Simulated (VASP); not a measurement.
Br

```
CELL_PARAMETERS angstrom
4.59760 0.00000 0.00000
0.00000 4.59760 0.00000
0.00000 0.00000 4.59760
ATOMIC_POSITIONS crystal
Br 0.50000 0.00000 0.00000
Br 0.00000 0.50000 0.00000
Br 0.00000 0.00000 0.50000
```

Space group Pm-3m; a cell that goes back to a database of computed crystals (as listed there, or changed since), not necessarily the ambient phase.

All numbers below come from VASP, Kohn-Sham DFT of a periodic cell, r2SCAN, VASP PAW PBE potentials, recommended.

Core electrons are frozen (PAW), and the valence fields are smoothed inside the atomic spheres.

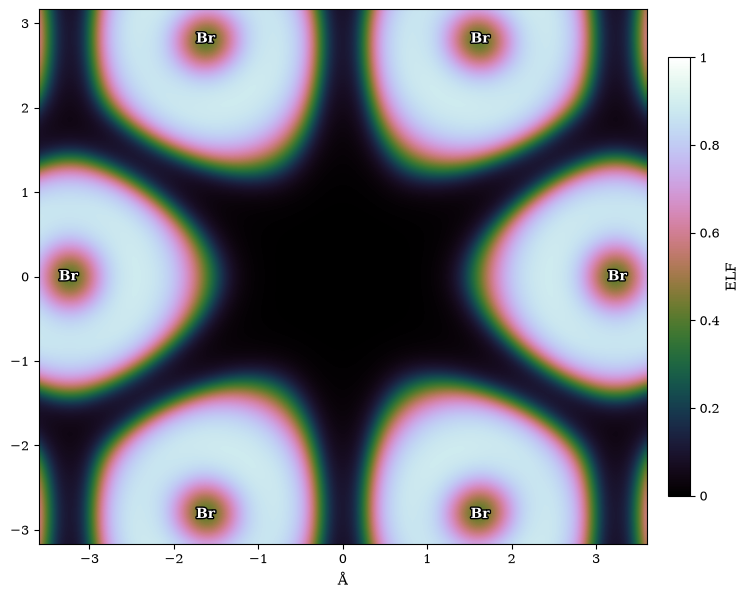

Figure 1. ELF on the (111) plane of the conventional cell.

**What does the map show?**

- The plane passes through Br nuclei.
- Br–Br (3.25 Å): the ELF is about 0.10 at the midpoint; no shared electron pair shows on this line.

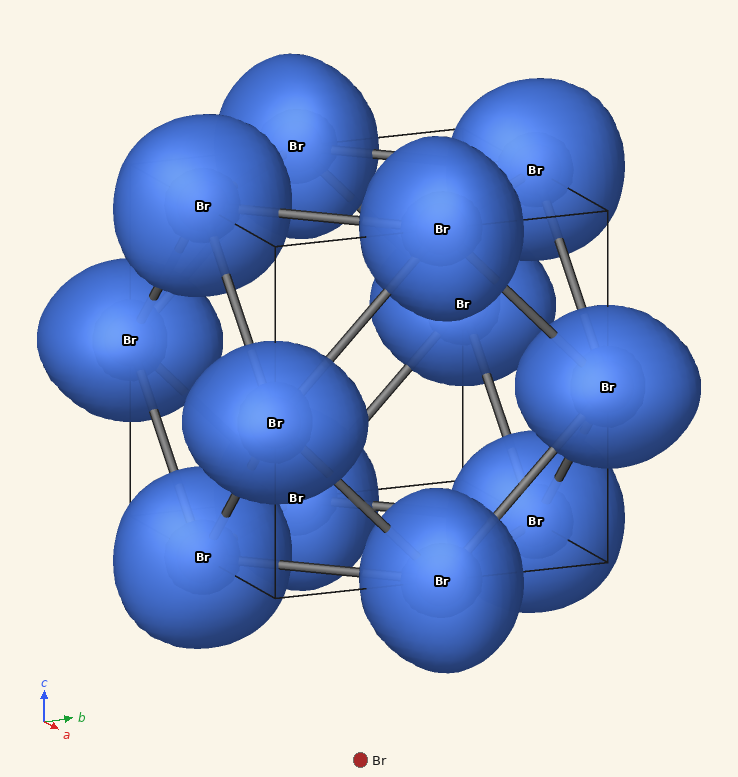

Figure 2. Isosurface of the electron localisation function at 0.8 (blue), seen slightly off an axis. Core shells and regions of very low density are left out. Sticks mark near contacts.

**What do the ELF domains correspond to?**

At this value the surface marks out three regions wrapped around Br (the valence shell of each), counted in one cell of 3 atoms. Any copies at cell faces, edges or corners count once.

The r2SCAN single point behind this (3 atoms in its input) took 55 s of wall time on one MPI rank of Intel Xeon Platinum 8488C (Sapphire Rapids). Launch command: `mpirun -np 1 vasp_std > vasp.out`. The host was shared, so the time is rough.
